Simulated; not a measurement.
**A point defect in SiO2: densities and their changes**

Supercell: a = 9.51 Å, b = 9.51 Å, c = 9.51 Å, α = 117.52°, β = 117.52°, γ = 94.36°.

Theory: DFT PBE, scalar-relativistic, plane waves, PAW.

Core electrons are frozen (PAW), so the maps are meaningful between the atoms, not at the nuclei.

### 1. The defect

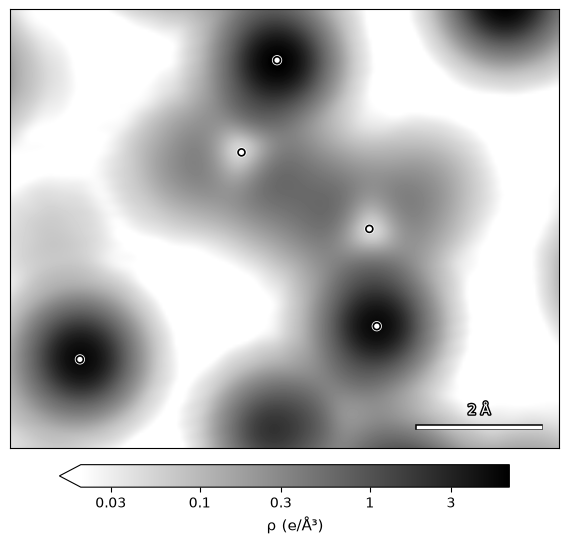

A point defect in SiO2, in a 48-site supercell (relaxed): valence pseudo-density, on a plane through the defect site (centre) and two of its neighbours; periodic copies of the defect may show near the edges. Circles mark nuclei.

Host space group P4_32_12; k mesh 2×2×2, Gaussian smearing of 0.05 eV; spin-polarised. The whole host distorts in the relaxation (its database cell isn't a minimum at this level), so more than the defect changes. The defect started at one place with small seeded moments; other sites and spin states weren't tried.

Which defect is it: an oxygen vacancy, a silicon vacancy or interstitial Li?

Answer. An oxygen vacancy: the site holds no atom, and the density that its bonds or shells gave is missing. Counted by group (filled d shells left out), the cell holds 6 valence electrons fewer than the perfect one, and no moment.

### 2. States near the Fermi level

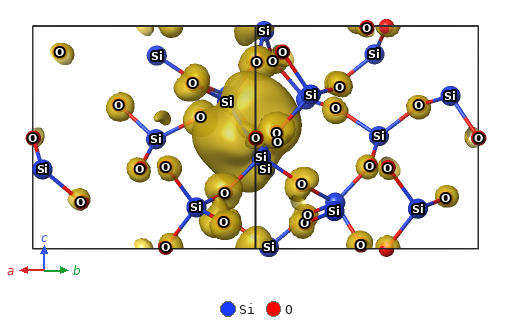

*An oxygen vacancy in SiO2 (48-site supercell, relaxed). Density of the Kohn–Sham states between +2.75 and +3.36 eV from the Fermi level (set midway between the highest filled and lowest empty level), scaled to one electron: yellow surface at 0.006 1/Å³, in the supercell (defect at the centre) seen along [110].*

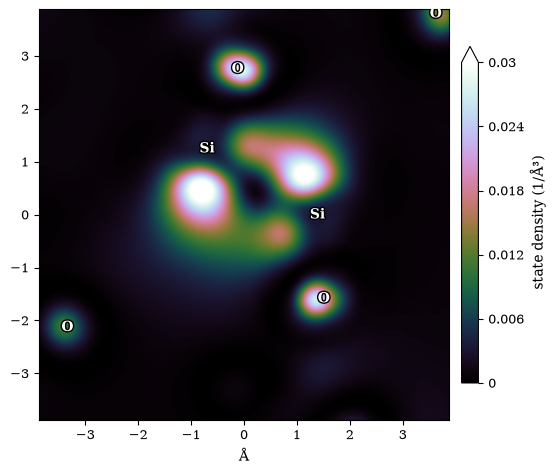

The same field as a map on a plane through the defect site (centre) and two of its neighbours; periodic copies of the defect may show near the edges.

Describe this state.

Answer. The summed density of these states is partly localised: about 35 % of it stands above the even share that like atoms far from the site hold, and about 15 % lies on the two atoms within 1.7 Å of the site, out of 47. The largest shares are on one O atom 2.5 Å from the site (under 10 %), two Si atoms 1.4 Å from the site (15 % together), one O atom 2.6 Å from the site (under 10 %) and one O atom 2.3 Å from the site (under 10 %).
- Shares are sums over atomic cells sized by the Bader volumes.
- Projected on a minimal set of atomic orbitals, a measure other than the cells, its character is Si 3p (40 %), Si 3s (30 %) and O 2s (20 %).
- The window holds 2 spin-orbitals, empty.
- The perfect supercell's gap on this k mesh is 5.7 eV (semilocal functionals narrow gaps, and a coarse mesh can miss the band edges).

### 3. Changing the charge

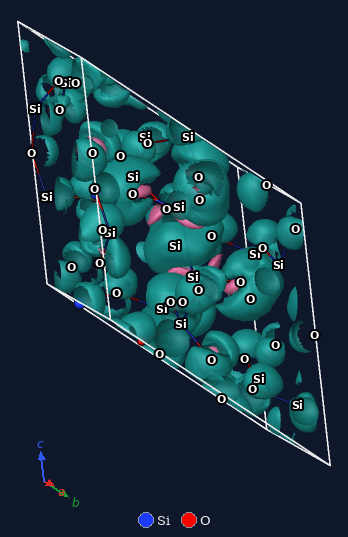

An oxygen vacancy in SiO2 (48-site supercell, charge +1 at the neutral defect's positions). Change of density from the neutral defect, for each electron removed, positive where density is lost: teal surfaces at +0.003 and pink ones at −0.003 1/Å³, in the supercell (defect at the centre) seen slightly off an axis (the regions close to the nuclei are left out). Cores are masked to 0.8 Å (Si) and 0.6 Å (O).

Host space group P4_32_12; k mesh 2×2×2, Gaussian smearing of 0.05 eV; spin-polarised; the charge is compensated by a uniform background, with no correction for the cell's size. The whole host distorts in the relaxation (its database cell isn't a minimum at this level), so more than the defect changes. The defect started at one place with small seeded moments; other sites and spin states weren't tried.

Where does the charge come from or go?

Answer. The map is the change of the whole density, so it holds the host's screening as well as the carrier: about 15 % of it stands above the even share that like atoms far from the site hold, and about 10 % lies on the two atoms within 1.7 Å of the site, out of 47. The largest shares are on one O atom 2.7 Å from the site (under 10 %) and one O atom 2.3 Å from the site (under 10 %).
- Shares are sums over atomic cells sized by the Bader volumes.
- The moment goes from 0.0 to 0.7 μB; a value that isn't whole means levels partly filled under the smearing.
- The charged cell has no gap at its Fermi level and the moment changes by less than the charge: the charge is exchanged largely with partly filled bands or levels, so in this small cell it isn't a clean charge state of the defect, whatever the isolated defect does.

Run times: 120 s (neutral defect), 3.1 s (perfect supercell), 16 s (state densities) and 2.1 min (charged defect), on 4 threads of Intel(R) Xeon(R) 6975P-C (Granite Rapids), with other jobs on the host.
